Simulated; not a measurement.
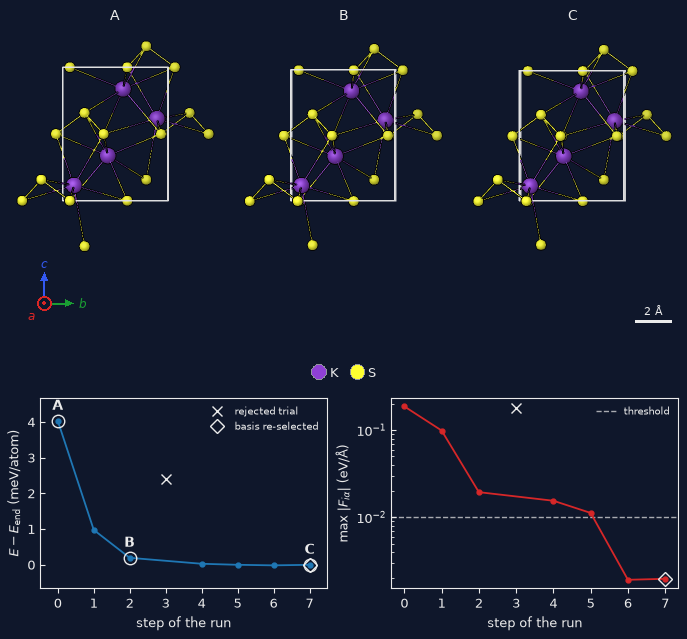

Frames of a relaxation of a crystal of K$_{2}$S$_{3}$ (set up in Cmc2_1), marked on the history of the run. A ball-and-stick model of the cell of the calculation, seen along the a axis.

Method: DFT PBEsol, scalar-relativistic, plane waves, PAW. Settings: plane-wave cutoff 420 eV; k-point mesh 6 × 6 × 4; occupations gaussian; smearing width 0.02 eV; no spin polarisation; cell and atoms relaxed; force threshold 0.01 eV/Å; at most 80 steps.

Q: Describe the path.

A: The largest moves relative to the cell, 0.089 Å, are those of K atoms. By element the largest moves are K 0.089 Å, S 0.054 Å. The volume changes by −3.6 %, with a = b 6.159 → 6.151 Å (−0.1 %), c 7.473 → 7.285 Å (−2.5 %), γ 107.2° → 108.8°. Near-neighbour distances that change, for instance: K–S 3.880 → 4.004 Å, K–S 3.555 → 3.456 Å, K–S 3.246 → 3.163 Å, K–S 3.329 → 3.257 Å. The space group stays Cmc2_1 (No. 36). The energy falls by 4.0 meV per atom in 5 accepted moves (7 points after the start). The largest force component goes from 0.19 to 0.002 eV/Å. The pressure goes from −0.33 to 0.01 GPa. The line search rejected the trial step at point 3 of the run. At 1 point the geometry stayed and the basis and grid were re-selected for the new cell (energy shift of less than 0.05 meV per atom at most each time). From step 0 to 2: S atoms move most (0.05 Å), volume −3.8 %, energy −3.8 meV per atom. From step 2 to 7: K atoms move most (0.04 Å), volume +0.2 %, energy −0.2 meV per atom.

| step | E − E(0), meV/atom | largest force component, eV/Å | pressure, GPa | volume, Å³/atom | note |
| --- | --- | --- | --- | --- | --- |
| 0 | 0.00 | 0.1879 | -0.33 | 27.075 |  |
| 1 | -3.06 | 0.0993 | -0.14 | 26.461 |  |
| 2 | -3.84 | 0.0194 | 0.04 | 26.034 |  |
| 3 | -1.63 | 0.1812 | 0.04 | 26.133 | rejected |
| 4 | -4.00 | 0.0155 | -0.01 | 26.135 |  |
| 5 | -4.03 | 0.0112 | 0.01 | 26.056 |  |
| 6 | -4.05 | 0.0019 | 0.01 | 26.095 |  |
| 7 | -4.03 | 0.0020 | 0.01 | 26.095 | same geometry, new basis |

Timing: the PBEsol cell relaxation behind this (10 atoms in its input) took 3.1 min on 2 threads of Arm Neoverse V1, with a peak memory of 0.69 GiB. Launch command: `dft run input.yaml --threads 2 --pin off --max-ram 4096MiB --backend cpu --events-out ev --progress --plain --runs-dir out`. The host was shared, and the program was a development build.
